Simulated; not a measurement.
# A point defect in AlGaAs2: what the electrons do

Supercell: a = 8.02 Å, b = 13.30 Å, c = 13.90 Å, α = 95.00°, β = 90.00°, γ = 98.68°.

Level of theory: DFT PBE, scalar-relativistic, plane waves, PAW.

Core electrons are frozen (PAW), so the maps are meaningful between the atoms, not at the nuclei.

Part 1: The defect

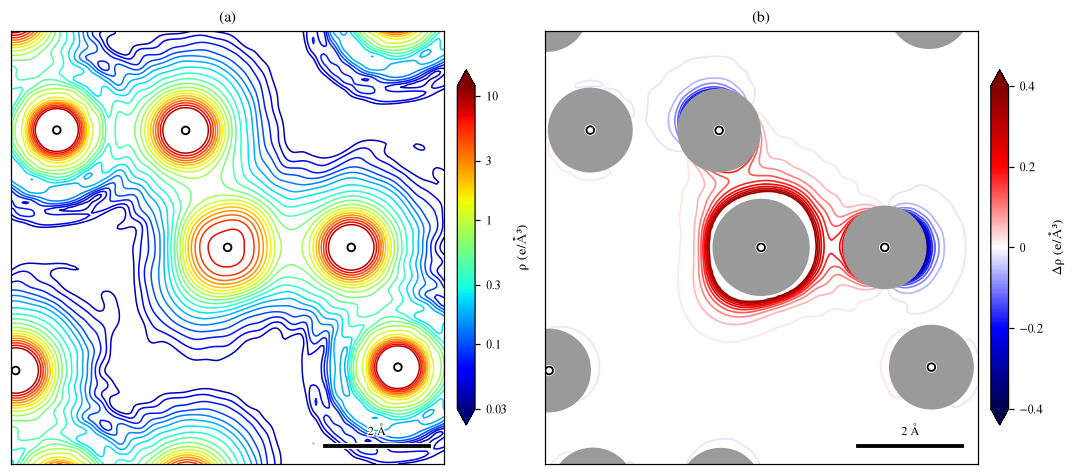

A point defect in AlGaAs2, in a 64-site supercell (relaxed): (a) valence pseudo-density and (b) its difference from the perfect crystal, on a plane through the defect site (centre) and two of its neighbours; periodic copies of the defect may show near the edges. Circles mark nuclei; grey discs cover the cores in (b).

Host space group R3m; k mesh 2×1×1, Gaussian smearing of 0.05 eV; spin-polarised. The host cell comes from a database of computed structures, not from a measurement. Periodic copies of the defect are only 8.0 Å apart, so its states may overlap. The defect started at one place with small seeded moments; other sites and spin states weren't tried.

Question: Which defect is it: a gallium vacancy, Re on an aluminium site or an aluminium vacancy?

Answer: Re on an aluminium site: the site holds an atom whose density differs from that of its host twins. Counted by group (filled d shells left out), the cell holds 4 valence electrons more than the perfect one, and no moment.

Part 2: States near the Fermi level

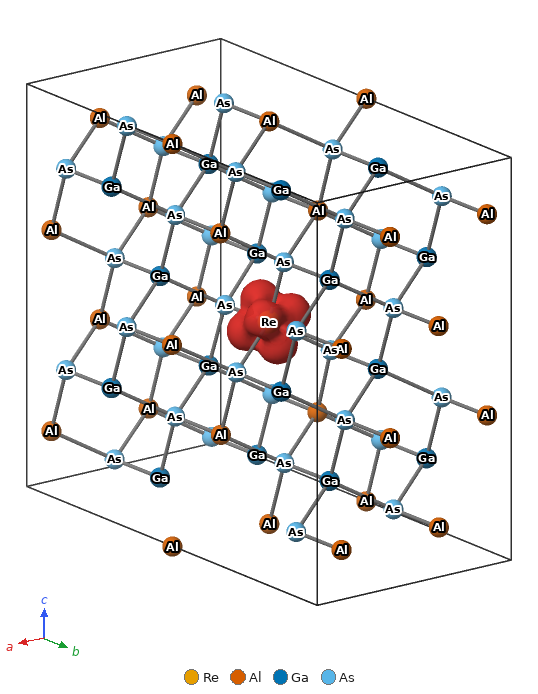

Re on an aluminium site in AlGaAs2 (64-site supercell, relaxed). Density of the Kohn–Sham states between −0.48 and −0.17 eV from the Fermi level (set midway between the highest filled and lowest empty level), scaled to one electron: red surface at 0.02 1/Å³, in the supercell (defect at the centre) seen at an oblique angle.

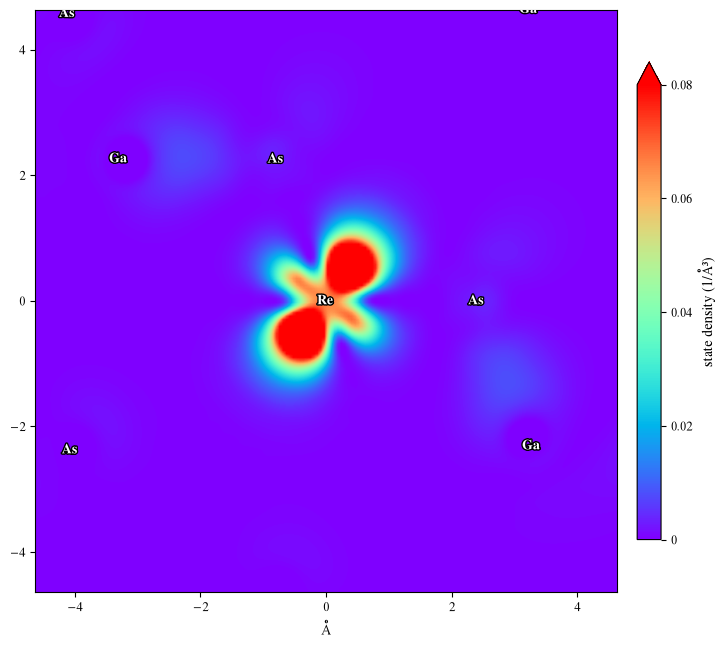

The same field as a map on a plane through the defect site (centre) and two of its neighbours; periodic copies of the defect may show near the edges.

Question: Is this a localised defect state, and where does it sit?

Answer: The summed density of these states is localised: about 80 % of it stands above the even share that like atoms far from the site hold, and about 65 % lies on the five atoms within 2.5 Å of the site, out of 64. The largest shares are on the Re atom at the site (45 %) and four As atoms 2.4 Å from the site (25 % together).
Shares are sums over atomic cells sized by the Bader volumes.
Projected on a minimal set of atomic orbitals, a measure other than the cells, its character is Re 5d (55 %), As 4p (20 %) and Ga 4p (10 %).
The window holds 4 spin-orbitals, filled.
The perfect supercell's gap on this k mesh is 0.9 eV (semilocal functionals narrow gaps, and a coarse mesh can miss the band edges).

Part 3: Another window

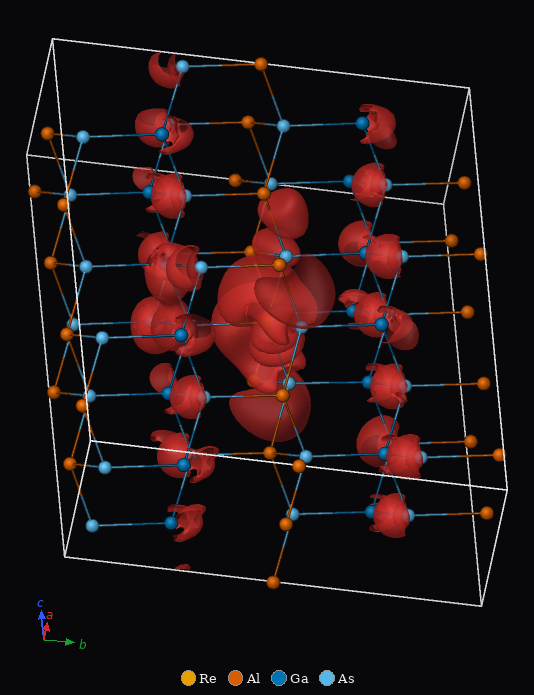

Re on an aluminium site in AlGaAs2 (64-site supercell, relaxed). Density of the Kohn–Sham states between +0.17 and +0.30 eV from the Fermi level (set midway between the highest filled and lowest empty level), scaled to one electron: red surface at 0.003 1/Å³, in the supercell (defect at the centre) seen at an oblique angle.

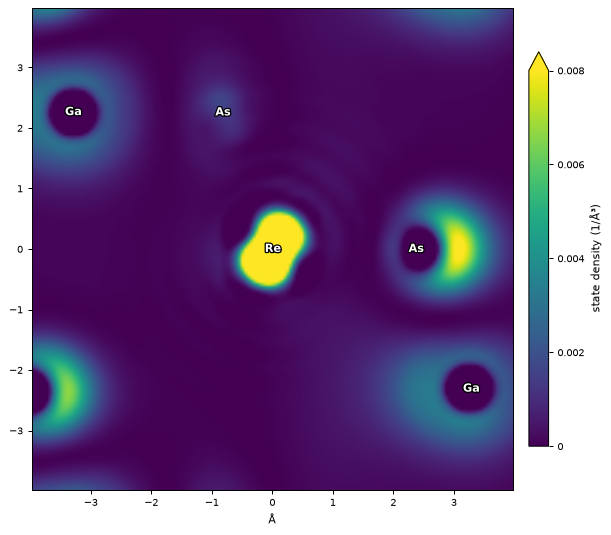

Second picture: a map on a plane through the defect site (centre) and two of its neighbours; periodic copies of the defect may show near the edges.

Question: Describe this state.

Answer: The summed density of these states is partly localised: about 45 % of it stands above the even share that like atoms far from the site hold, and about 40 % lies on the five atoms within 2.5 Å of the site, out of 64. The largest shares are on the Re atom at the site (20 %). Shares are sums over atomic cells sized by the Bader volumes. Projected on a minimal set of atomic orbitals, a measure other than the cells, its character is Ga 4s (25 %), Re 5d (25 %) and As 4s (20 %). The window holds 2 spin-orbitals, empty. The perfect supercell's gap on this k mesh is 0.9 eV (semilocal functionals narrow gaps, and a coarse mesh can miss the band edges).

Part 4: Changing the charge

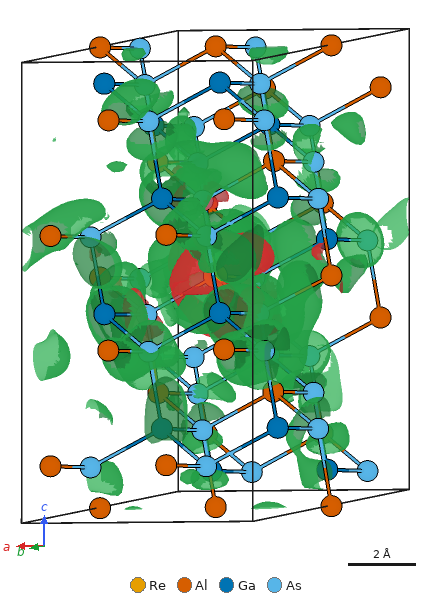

*Re on an aluminium site in AlGaAs2 (64-site supercell, charge +1 at the neutral defect's positions). Change of density from the neutral defect, for each electron removed, positive where density is lost: green surfaces at +0.002 and red ones at −0.002 1/Å³, in the supercell (defect at the centre) seen at an oblique angle (the regions close to the nuclei are left out). Cores are masked to 0.9 Å (Re), 0.8 Å (Al), 0.8 Å (Ga) and 0.8 Å (As).*

Host space group R3m; k mesh 2×1×1, Gaussian smearing of 0.05 eV; spin-polarised; the charge is compensated by a uniform background, with no correction for the cell's size. The host cell comes from a database of computed structures, not from a measurement. Periodic copies of the defect are only 8.0 Å apart, so its states may overlap. The defect started at one place with small seeded moments; other sites and spin states weren't tried.

Question: Where does the charge come from or go?

Answer: The map is the change of the whole density, so it holds the host's screening as well as the carrier: about 15 % of it stands above the even share that like atoms far from the site hold, and about 20 % lies on the five atoms within 2.5 Å of the site, out of 64. The largest shares are on the Re atom at the site (under 10 %). Shares are sums over atomic cells sized by the Bader volumes. The moment goes from 0.0 to 1.0 μB. The moment changes by about one μB, so the electron removed is of one spin; this alone doesn't say whether it belongs to the defect or to a host band.

Run times: 3.7 min (neutral defect), 24 s (perfect supercell), 7.2 min (state densities) and 3.7 min (charged defect), on 8 threads of Arm Neoverse V1 (shared host).
